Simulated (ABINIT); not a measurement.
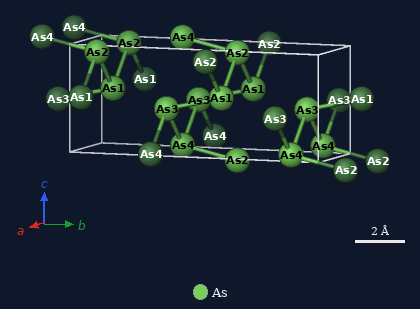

Fig. 1: The input geometry (ball-and-stick view of the cell 2 times as large as that of the calculation, set on its symmetry axes, seen slightly off an axis; neighbours outside the cell are drawn fainter; atoms are numbered from 1 in the order of the input). An atom can appear more than once, as a periodic image. Near neighbours in the periodic cell (some may lie outside the picture): As has 3 As at 2.48 to 2.49 Å.

# Geometry relaxation of As

System: As (4 atoms in the cell).
Method: Kohn-Sham DFT of a periodic cell, PBE, JTH PAW PBE v2.0, no spin polarisation (ABINIT 10.8.3).

The structure derives from an entry of the Crystallography Open Database. The input holds or restrains some coordinates.

### Output
```
Step          Energy          fmax
BFGS:    0   -12393.996954        0.605046
BFGS:    1   -12394.013125        0.550269
BFGS:    2   -12394.043087        0.312118
BFGS:    3   -12394.045491        0.268581
BFGS:    4   -12394.056429        0.119177
BFGS:    5   -12394.058726        0.118898
BFGS:    6   -12394.059444        0.100637
BFGS:    7   -12394.059739        0.084540
BFGS:    8   -12394.060496        0.099126
BFGS:    9   -12394.061636        0.088243
BFGS:   10   -12394.063244        0.124860
BFGS:   11   -12394.065225        0.143899
BFGS:   12   -12394.067625        0.126137
BFGS:   13   -12394.069062        0.092218
BFGS:   14   -12394.069994        0.055400
BFGS:   15   -12394.070174        0.036878
converged True
cell (A) [[1.90034, -5.73564, 0.0], [1.90034, 5.73564, 0.0], [0.0, 0.0, 4.32771]]
energy -12394.070174 eV
forces (eV/A)
[[ 0.       0.00978  0.00306]
 [ 0.       0.00978 -0.00306]
 [-0.      -0.00978 -0.00306]
 [-0.      -0.00978  0.00306]]
stress (GPa, Voigt, tension positive) [-0.0721  0.2505  0.247   0.      0.     -0.    ]
```

### Trajectory as extended XYZ (Å, eV, eV/Å), 16 frames, from step=0 to step=15
```
4
Lattice="1.8250 -5.5000 0.0000 1.8250 5.5000 0.0000 0.0000 0.0000 4.4700" Properties=species:S:1:pos:R:3:forces:R:3 step=0 energy=-12393.99695
As    1.8250    1.2100    2.5032    0.0000   0.3366   0.0531
As    1.8250   -4.2900    4.2018    0.0000   0.3366  -0.0531
As    1.8250   -1.2100    1.9668    0.0000  -0.3366  -0.0531
As    1.8250    4.2900    0.2682    0.0000  -0.3366   0.0531
4
Lattice="1.8289 -5.5119 0.0000 1.8289 5.5119 0.0000 0.0000 0.0000 4.4727" Properties=species:S:1:pos:R:3:forces:R:3 step=1 energy=-12394.01312
As    1.8289    1.2174    2.5055    0.0000   0.2424   0.0438
As    1.8289   -4.2945    4.2036    0.0000   0.2424  -0.0438
As    1.8289   -1.2174    1.9672    0.0000  -0.2424  -0.0438
As    1.8289    4.2945    0.2691    0.0000  -0.2424   0.0438
4
Lattice="1.8474 -5.5598 0.0000 1.8474 5.5598 0.0000 0.0000 0.0000 4.4834" Properties=species:S:1:pos:R:3:forces:R:3 step=2 energy=-12394.04309
As    1.8474    1.2461    2.5147    0.0000  -0.1210   0.0267
As    1.8474   -4.3137    4.2104    0.0000  -0.1210  -0.0267
As    1.8474   -1.2461    1.9687    0.0000   0.1210  -0.0267
As    1.8474    4.3137    0.2730    0.0000   0.1210   0.0267
4
Lattice="1.8513 -5.5643 0.0000 1.8513 5.5643 0.0000 0.0000 0.0000 4.4841" Properties=species:S:1:pos:R:3:forces:R:3 step=3 energy=-12394.04549
As    1.8513    1.2470    2.5158    0.0000  -0.1324   0.0265
As    1.8513   -4.3173    4.2103    0.0000  -0.1324  -0.0265
As    1.8513   -1.2470    1.9683    0.0000   0.1324  -0.0265
As    1.8513    4.3173    0.2737    0.0000   0.1324   0.0265
4
Lattice="1.8758 -5.5839 0.0000 1.8758 5.5839 0.0000 0.0000 0.0000 4.4842" Properties=species:S:1:pos:R:3:forces:R:3 step=4 energy=-12394.05643
As    1.8758    1.2444    2.5207    0.0000  -0.1086   0.0224
As    1.8758   -4.3395    4.2056    0.0000  -0.1086  -0.0224
As    1.8758   -1.2444    1.9635    0.0000   0.1086  -0.0224
As    1.8758    4.3395    0.2786    0.0000   0.1086   0.0224
4
Lattice="1.8828 -5.5856 0.0000 1.8828 5.5856 0.0000 0.0000 0.0000 4.4811" Properties=species:S:1:pos:R:3:forces:R:3 step=5 energy=-12394.05873
As    1.8828    1.2389    2.5207    0.0000  -0.0487   0.0154
As    1.8828   -4.3466    4.2010    0.0000  -0.0487  -0.0154
As    1.8828   -1.2389    1.9604    0.0000   0.0487  -0.0154
As    1.8828    4.3466    0.2801    0.0000   0.0487   0.0154
4
Lattice="1.8844 -5.5850 0.0000 1.8844 5.5850 0.0000 0.0000 0.0000 4.4773" Properties=species:S:1:pos:R:3:forces:R:3 step=6 energy=-12394.05944
As    1.8844    1.2352    2.5193    0.0000  -0.0046   0.0042
As    1.8844   -4.3498    4.1966    0.0000  -0.0046  -0.0042
As    1.8844   -1.2352    1.9580    0.0000   0.0046  -0.0042
As    1.8844    4.3498    0.2806    0.0000   0.0046   0.0042
4
Lattice="1.8844 -5.5861 0.0000 1.8844 5.5861 0.0000 0.0000 0.0000 4.4737" Properties=species:S:1:pos:R:3:forces:R:3 step=7 energy=-12394.05974
As    1.8844    1.2340    2.5176    0.0000   0.0107  -0.0077
As    1.8844   -4.3521    4.1930    0.0000   0.0107   0.0077
As    1.8844   -1.2340    1.9562    0.0000  -0.0107   0.0077
As    1.8844    4.3521    0.2807    0.0000  -0.0107  -0.0077
4
Lattice="1.8842 -5.5934 0.0000 1.8842 5.5934 0.0000 0.0000 0.0000 4.4625" Properties=species:S:1:pos:R:3:forces:R:3 step=8 energy=-12394.06050
As    1.8842    1.2329    2.5117    0.0000   0.0304  -0.0436
As    1.8842   -4.3605    4.1820    0.0000   0.0304   0.0436
As    1.8842   -1.2329    1.9508    0.0000  -0.0304   0.0436
As    1.8842    4.3605    0.2804    0.0000  -0.0304  -0.0436
4
Lattice="1.8847 -5.6069 0.0000 1.8847 5.6069 0.0000 0.0000 0.0000 4.4474" Properties=species:S:1:pos:R:3:forces:R:3 step=9 energy=-12394.06164
As    1.8847    1.2335    2.5030    0.0000   0.0322  -0.0820
As    1.8847   -4.3734    4.1681    0.0000   0.0322   0.0820
As    1.8847   -1.2335    1.9444    0.0000  -0.0322   0.0820
As    1.8847    4.3734    0.2793    0.0000  -0.0322  -0.0820
4
Lattice="1.8867 -5.6338 0.0000 1.8867 5.6338 0.0000 0.0000 0.0000 4.4219" Properties=species:S:1:pos:R:3:forces:R:3 step=10 energy=-12394.06324
As    1.8867    1.2362    2.4869    0.0000   0.0169  -0.1250
As    1.8867   -4.3976    4.1459    0.0000   0.0169   0.1250
As    1.8867   -1.2362    1.9350    0.0000  -0.0169   0.1250
As    1.8867    4.3976    0.2760    0.0000  -0.0169  -0.1250
4
Lattice="1.8906 -5.6730 0.0000 1.8906 5.6730 0.0000 0.0000 0.0000 4.3875" Properties=species:S:1:pos:R:3:forces:R:3 step=11 energy=-12394.06523
As    1.8906    1.2405    2.4631    0.0000  -0.0100  -0.1462
As    1.8906   -4.4324    4.1181    0.0000  -0.0100   0.1462
As    1.8906   -1.2405    1.9244    0.0000   0.0100   0.1462
As    1.8906    4.4324    0.2694    0.0000   0.0100  -0.1462
4
Lattice="1.8969 -5.7218 0.0000 1.8969 5.7218 0.0000 0.0000 0.0000 4.3460" Properties=species:S:1:pos:R:3:forces:R:3 step=12 energy=-12394.06762
As    1.8969    1.2452    2.4320    0.0000  -0.0349  -0.1242
As    1.8969   -4.4766    4.0870    0.0000  -0.0349   0.1242
As    1.8969   -1.2452    1.9140    0.0000   0.0349   0.1242
As    1.8969    4.4766    0.2590    0.0000   0.0349  -0.1242
4
Lattice="1.9010 -5.7434 0.0000 1.9010 5.7434 0.0000 0.0000 0.0000 4.3272" Properties=species:S:1:pos:R:3:forces:R:3 step=13 energy=-12394.06906
As    1.9010    1.2460    2.4153    0.0000  -0.0297  -0.0703
As    1.9010   -4.4974    4.0754    0.0000  -0.0297   0.0703
As    1.9010   -1.2460    1.9119    0.0000   0.0297   0.0703
As    1.9010    4.4974    0.2517    0.0000   0.0297  -0.0703
4
Lattice="1.9016 -5.7404 0.0000 1.9016 5.7404 0.0000 0.0000 0.0000 4.3269" Properties=species:S:1:pos:R:3:forces:R:3 step=14 energy=-12394.06999
As    1.9016    1.2441    2.4111    0.0000  -0.0019  -0.0109
As    1.9016   -4.4963    4.0792    0.0000  -0.0019   0.0109
As    1.9016   -1.2441    1.9157    0.0000   0.0019   0.0109
As    1.9016    4.4963    0.2477    0.0000   0.0019  -0.0109
4
Lattice="1.9003 -5.7356 0.0000 1.9003 5.7356 0.0000 0.0000 0.0000 4.3277" Properties=species:S:1:pos:R:3:forces:R:3 step=15 energy=-12394.07017
As    1.9003    1.2432    2.4106    0.0000   0.0098   0.0031
As    1.9003   -4.4924    4.0810    0.0000   0.0098  -0.0031
As    1.9003   -1.2432    1.9171    0.0000  -0.0098  -0.0031
As    1.9003    4.4924    0.2467    0.0000  -0.0098   0.0031
```

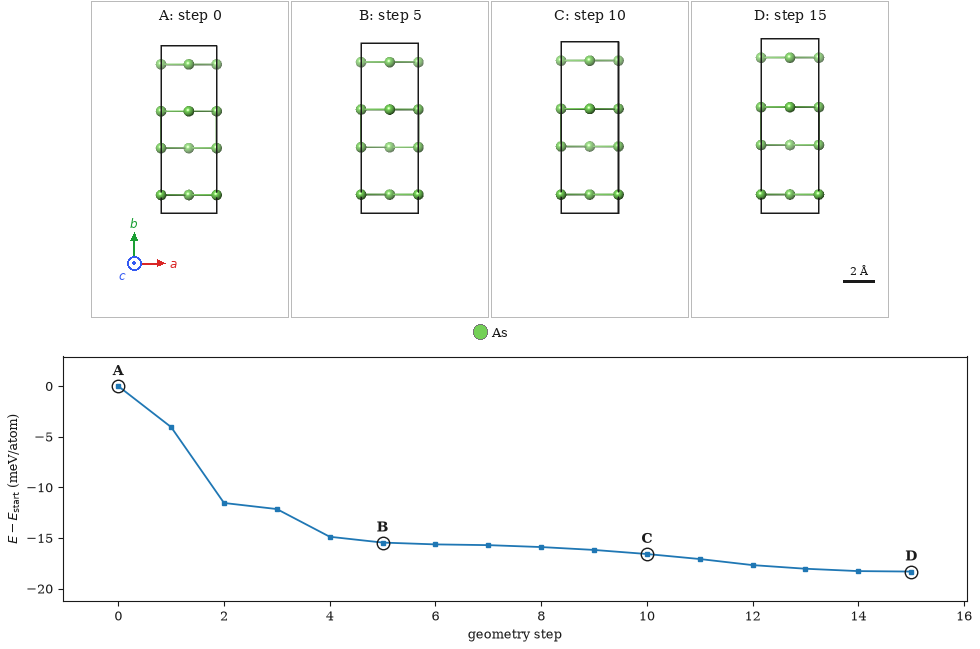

Fig. 2: Frames of the restrained relaxation (ball-and-stick view of the cell 2 times as large as that of the calculation, set on its symmetry axes, along the c axis) above the curves, on which the letters mark them (steps are counted from 0).

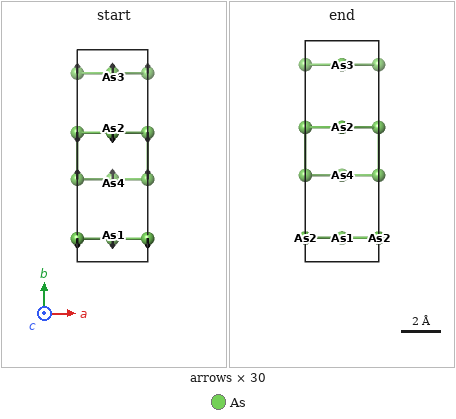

Fig. 3: Before (left) and after (right) the restrained relaxation, at one scale (ball-and-stick view of the cell 2 times as large as that of the calculation, set on its symmetry axes, along the c axis). The black arrows give the displacements (without the part carried along by the change of the cell), magnified 30 times. The largest moves relative to the cell, 0.023 Å, are those of As1, As2, As3 and As4. Cell: a 3.650 → 3.801 Å (+4.1 %), b 11.000 → 11.471 Å (+4.3 %), c 4.470 → 4.328 Å (−3.2 %). Volume +5.1 %. Among the contacts that change: As1–As3 2.479 → 2.535 Å, As1–As2 2.493 → 2.530 Å. Among the angles that change: As2–As1–As2 94.1° → 97.4°. The space group stays Cmce (No. 64). The energy falls by 18.3 meV per atom in 15 geometry steps. The largest force component goes from 0.34 to 0.0098 eV/Å. (Atoms are counted from 1 in the order of the input.)

This output came from the following input.

### Input file
```python
import json, os
import numpy as np
from ase.constraints import FixSymmetry
from ase.optimize import BFGS
from ase.filters import FrechetCellFilter
from ase.units import GPa
from ase.calculators.abinit import Abinit, AbinitProfile
from ase import Atoms

atoms = Atoms(['As', 'As', 'As', 'As'],
              cell=[[1.825, -5.5, 0.0], [1.825, 5.5, 0.0], [0.0, 0.0, 4.47]],
              scaled_positions=[[0.39, 0.61, 0.56], [0.89, 0.11, 0.94], [0.61, 0.39, 0.44], [0.11, 0.89, 0.06]],
              pbc=True)

profile = AbinitProfile(command='abinit', pp_paths=[os.path.abspath('pseudos')])
params = dict(
    pps='pawxml', xc='PBE',
    chksymtnons=0,
    tolsym=1e-05,
    ecut=408.1708,
    pawecutdg=816.3416,
    pawxcdev=0,
    kptopt=1,
    ngkpt=[4, 4, 3],
    nshiftk=1,
    shiftk=[0.0, 0.0, 0.0],
    ixc=11,
    nband=36,
    occopt=3,
    tsmear=0.05,
    nstep=100,
    tolvrs=1e-09,
    prtwf=0,
    prtden=0,
    ecutsm=0.5,
)

atoms.calc = Abinit(profile=profile, directory='run', **params)
atoms.set_constraint(FixSymmetry(atoms, symprec=1e-4))
opt = BFGS(FrechetCellFilter(atoms), trajectory='opt.traj')
converged = opt.run(fmax=0.05, steps=30)
print('converged', converged)
print('cell (A)', np.round(atoms.cell[:], 5).tolist())
energy = atoms.get_potential_energy()
forces = atoms.get_forces()
stress = atoms.get_stress()
print(f'energy {energy:.6f} eV')
print('forces (eV/A)')
print(np.round(forces, 5))
print('stress (GPa, Voigt, tension positive)', np.round(stress / GPa, 4))
json.dump(dict(energy=energy, forces=forces.tolist(), stress=stress.tolist(), cell=atoms.cell.tolist(), frac=atoms.get_scaled_positions(wrap=False).tolist()), open('results.json', 'w'))
```

### File abinit.in
```
chksymtnons 0
ecut 408.1708 eV
ecutsm 0.5
ixc 11
kptopt 1
natom 4
nband 36
ngkpt
4 4 3
nshiftk 1
nsppol 1
nstep 100
occopt 3
pawecutdg 816.3416 eV
pawxcdev 0
prtden 0
prtwf 0
shiftk
0.0 0.0 0.0
tolsym 1e-05
tolvrs 1e-09
tsmear 0.05 eV
#Definition of the unit cell
acell
1.00000000000000 1.00000000000000 1.00000000000000 Angstrom
rprim
1.90033837303281 -5.73564281834691 0.00000000000000
1.90033837303281 5.73564281834691 0.00000000000000
0.00000000000000 0.00000000000000 4.32770917402526
chkprim 0 # Allow non-primitive cells
#Definition of the atom types
ntypat 1
znucl 33
#Enumerate different atomic species
typat
 1 1 1 1
pseudos "./pseudos/As.GGA_PBE-JTH.xml"
#Definition of the atoms
xcart
3.59111907145053 2.34933908891313 4.55532471766029
3.59111907145053 -8.48945499338598 7.71195291910925
3.59111907145053 -2.34933908891313 3.62286037351940
3.59111907145053 8.48945499338598 0.46623217207045
chkexit 1 # abinit.exit file in the running directory terminates after the current SCF
```

Command:
```bash
python run.py
```

### Results in brief

- outcome: converged under the restraints of the input
- space group (tolerance 0.01 Å): Cmce (64)
- electrons treated: 60
- free energy: −12394.0701 eV
- gap on the k-point mesh: none (metallic)
- pressure: −0.14 GPa
- final volume: 94.34 Å³
- largest force (length of the vector) at the end, held atoms and coordinates included: 0.010 eV/Å
- final cell: a = 6.042 Å, b = 6.042 Å, c = 4.328 Å, α = 90.00°, β = 90.00°, γ = 143.34°
- hardware: 1 thread of Arm Neoverse V2, 24 GiB of memory available, shared host
- wall time: 9.6 min
- peak memory: 0.14 GiB
